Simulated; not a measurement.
Start from this file.

```cif
data_structure
_symmetry_space_group_name_H-M 'I 4/m m m'
_symmetry_Int_Tables_number 139
_cell_length_a 4.9200
_cell_length_b 4.9200
_cell_length_c 11.6100
_cell_angle_alpha 90.000
_cell_angle_beta 90.000
_cell_angle_gamma 90.000
_cell_volume 281.04
loop_
_atom_site_label
_atom_site_type_symbol
_atom_site_symmetry_multiplicity
_atom_site_Wyckoff_symbol
_atom_site_fract_x
_atom_site_fract_y
_atom_site_fract_z
_atom_site_occupancy
Hg1 Hg 4 e 0.00000 0.00000 0.11600 1
I1 I 4 e 0.00000 0.00000 0.34700 1
```

Give a crystallographic description of this input.

The structure is one of HgI. Space group I4/mmm (No. 139), lattice body-centred tetragonal. With Z = 4, the cell contains 4 Hg, 4 I. The coordination shell of Hg holds one I and one Hg in a linear arrangement (2.68 Å to I, 2.69 Å to Hg). Each I atom has one Hg at 2.68 Å around it. The bonds build separate Hg2I2 groups.

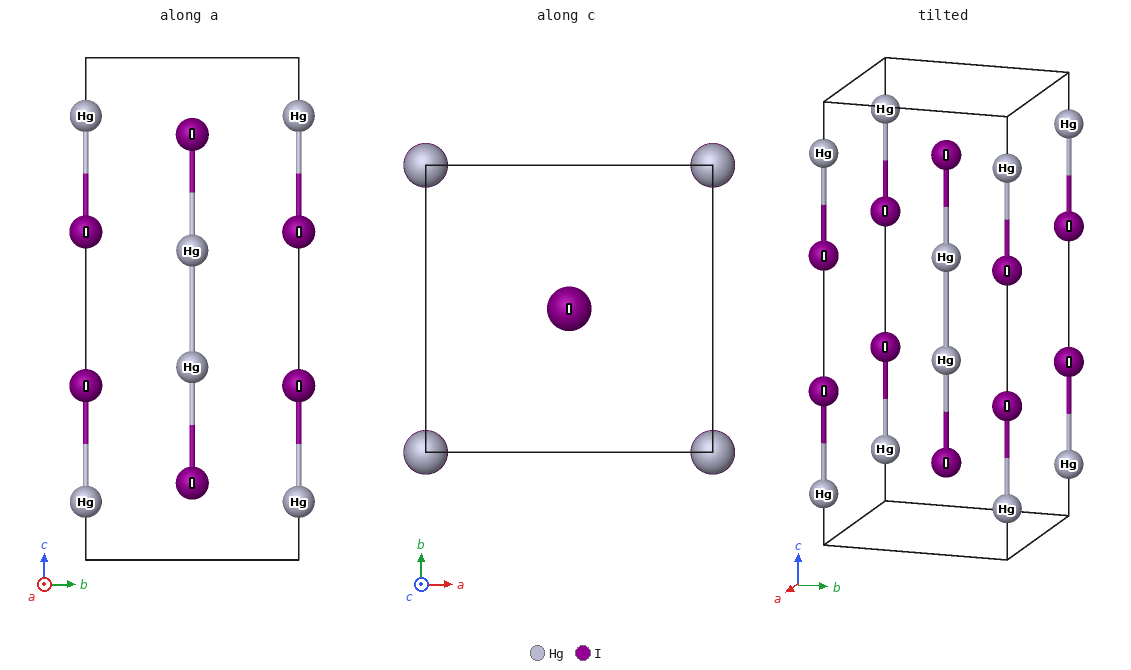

An orthographic ball-and-stick view of the structure, along the a axis, along the c axis and slightly off an axis. The frame is the conventional unit cell; atoms at its boundary are shown with their periodic copies.

It goes back to a structure as deposited in the Crystallography Open Database. Earlier steps of the study may have refined or changed the cell and positions. A calculation with the program used it as input.

At this level of theory the cell isn't at rest (force components up to 1.0 eV/Å), so its distances can differ from those at equilibrium, the more so the softer the solid.

Timing: the run behind this (4 atoms in its input) took 6.2 min of wall time on one thread (processor not recorded). The program was a development build.
